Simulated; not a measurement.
A series of calculations on Ge

## 1. Relaxation

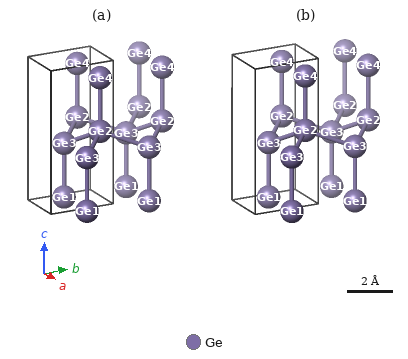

The structure of crystalline Ge (set up in P6_3/mmc) before (left) and after (right) a relaxation, at one scale.

Style: ball-and-stick. Shown: the cell of the calculation, repeated 2 × 2 × 1 with one cell outlined, slightly off an axis.

These are results of an electronic-structure code, DFT PBE, scalar-relativistic, plane waves, PAW, not measurements.

Input file:
```yaml
crystal:
  lattice:
    - [3.9975858431, 0.0, 0.0]
    - [-1.9987929216, 3.462010894, 0.0]
    - [0.0, 0.0, 6.59937795]
  atoms:
    - { symbol: Ge, position: [0.66666667, 0.33333333, 0.06290125] }
    - { symbol: Ge, position: [0.33333333, 0.66666667, 0.56290125] }
    - { symbol: Ge, position: [0.66666667, 0.33333333, 0.43709875] }
    - { symbol: Ge, position: [0.33333333, 0.66666667, 0.93709875] }
basis:
  ecutwfc: 420
kpoints:
  mp_grid: { grid: [12, 12, 6] }
hamiltonian:
  xc: pbe
scf:
  occupations: { method: gaussian, width: 0.01 }
output:
  forces: true
  stress: true
  eigenvalues: true
relax:
  adjacent_minimum: "off"
  f_tol: 0.005
  max_steps: 80
  cell: { stress_tol: 0.05 }
```

Command:
```bash
dft run input.yaml --threads 1 --pin off --max-ram 2560MiB --backend cpu --events-out ev --progress --plain --runs-dir out
```

**What changed between the two?**

The atoms keep their places relative to the cell (all moves are under 0.005 Å). The drawn cell changes as follows: a = b 3.998 → 4.058 Å (+1.5 %), c 6.599 → 6.693 Å (+1.4 %); the volume changes by +4.5 %. Some distances before and after: Ge1–Ge4 2.453 → 2.489 Å, Ge1–Ge3 2.469 → 2.506 Å. The space group stays P6_3/mmc (No. 194). Over 4 accepted moves (5 points after the start) the energy falls by 35.9 meV per cell of the calculation. The largest force component goes from 0.0087 to under 0.0001 eV/Å. Pressure: 2.90 GPa at the start and 0.00 GPa at the end. At 1 point the geometry stayed and the basis and grid were re-selected for the new cell (energy shift of 0.7 meV per cell of the calculation at most each time). Cost: 69 s on 1 thread of Oxide Virtual Turin-like Processor (Zen 5) (shared host), peak memory 0.52 GiB.

## 2. Relaxation

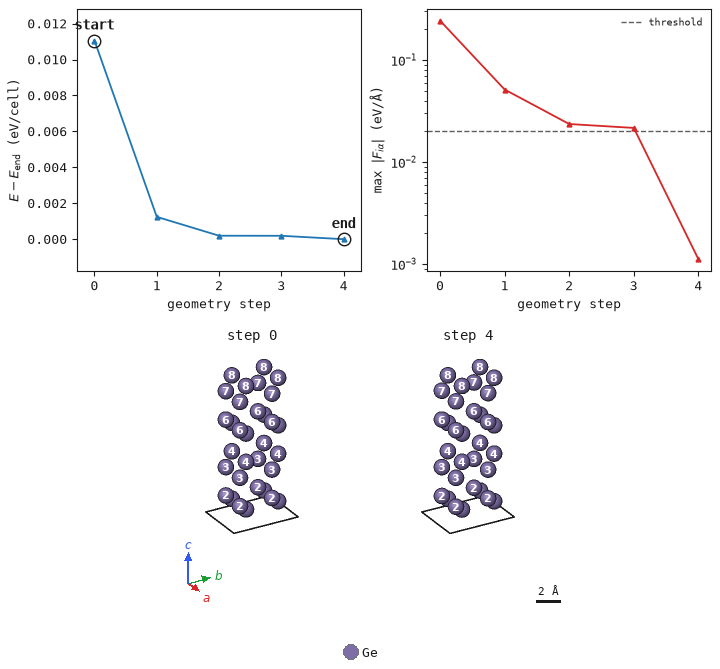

First and last geometry of a relaxation of a slab of composition Ge (cut from the P6_3/mmc phase), with the history of the run. A spheres-only model of the 2 × 2 repeat of the cell, outlined in the plane, without the vacuum, seen slightly off an axis.

Case: (0 0 1) slab, atoms relaxed. The slab is the (0 0 1) face of Ge.

Level of theory: DFT PBE, scalar-relativistic, plane waves, PAW. Settings: plane-wave cutoff 420 eV; k-point mesh 9 × 9 × 1; occupations gaussian; smearing width 0.1 eV; no spin polarisation; dipole correction; atoms relaxed in a fixed cell; force threshold 0.02 eV/Å; at most 60 steps.

Q: Read the history and describe the run.

A: It converged. After 4 geometry steps the energy has fallen by 11.1 meV per cell of the calculation. Largest force component: 0.24 eV/Å at the start, 0.0011 eV/Å at the end. The largest moves relative to the structure's centre, 0.042 Å, are those of Ge atoms. The lattice vectors keep their values. Near-neighbour distances that change, for instance: Ge–Ge 2.506 → 2.543 Å, Ge–Ge 2.506 → 2.488 Å, Ge–Ge 2.489 → 2.477 Å.

## 3. A change

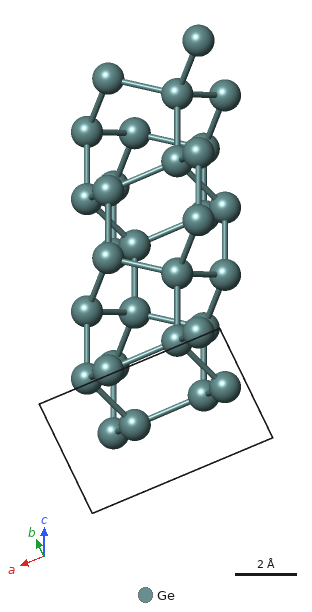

Reference structure: a (0 0 1) slab of Ge as cut from the relaxed bulk. Style: ball-and-stick. Shown: the 2 × 2 repeat of the cell, outlined in the plane, without the vacuum, from a free direction.

The calculation used an electronic-structure code, DFT PBE, scalar-relativistic, plane waves, PAW. Settings: plane-wave cutoff 420 eV; occupations gaussian; smearing width 0.1 eV; no spin polarisation. The k-mesh is chosen for each cell (9×9×5, 9×9×1).

Change: The atoms of the slab are relaxed at the bulk's in-plane cell.

### Predict the response.

The surface energy (mean of the two faces) falls from 1.10 to 1.09 J/m². The top spacing, between the Ge and Ge planes, goes from 0.84 to 0.80 Å (−4.3 %), the bottom one (Ge to Ge) from 0.84 to 0.80 Å (−4.3 %). The work function of the top face goes from 4.64 to 4.61 eV. The cell stays as it was. The largest moves relative to the structure's centre, 0.042 Å, are those of Ge atoms. Among the bonded contacts that change: Ge–Ge 2.506 → 2.488 to 2.543 Å, Ge–Ge 2.489 → 2.477 to 2.494 Å.
